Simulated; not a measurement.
Mg

```xyz
2
Lattice="3.2093 0.0000 0.0000 -1.6046 2.7793 0.0000 0.0000 0.0000 5.2103" Properties=species:S:1:pos:R:3 pbc="T T T"
Mg    1.5546    1.8529    3.8577
Mg    0.0500    0.9264    1.3526
```

Space group P-1; changed on purpose from its base cell (atom 1 (Mg) moved by (-0.100, -0.100) A along x and z).

The calculation used DFT PBEsol, scalar-relativistic, plane waves, PAW.

### Predict the valence pseudo-density and electron localisation function between the atoms.

Mg–Mg (3.21 Å): ρ is about 0.1 e/Å³ halfway; the ELF reaches about 0.55 near the midpoint.

### Does the calculation give a band gap?

It has no gap at the Fermi level at this level of theory.

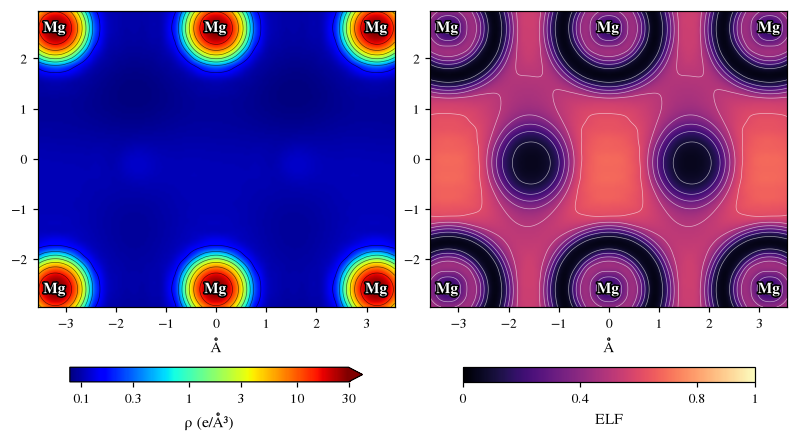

Computed valence pseudo-density and electron localisation function on the (100) plane of the conventional cell, in this order. 

The PBEsol single point behind this (2 atoms in its input) took 60 s of wall time on one thread of Arm Neoverse V1, with a peak memory of 1 GiB. The host was shared, so the time is rough. The program was a development build.
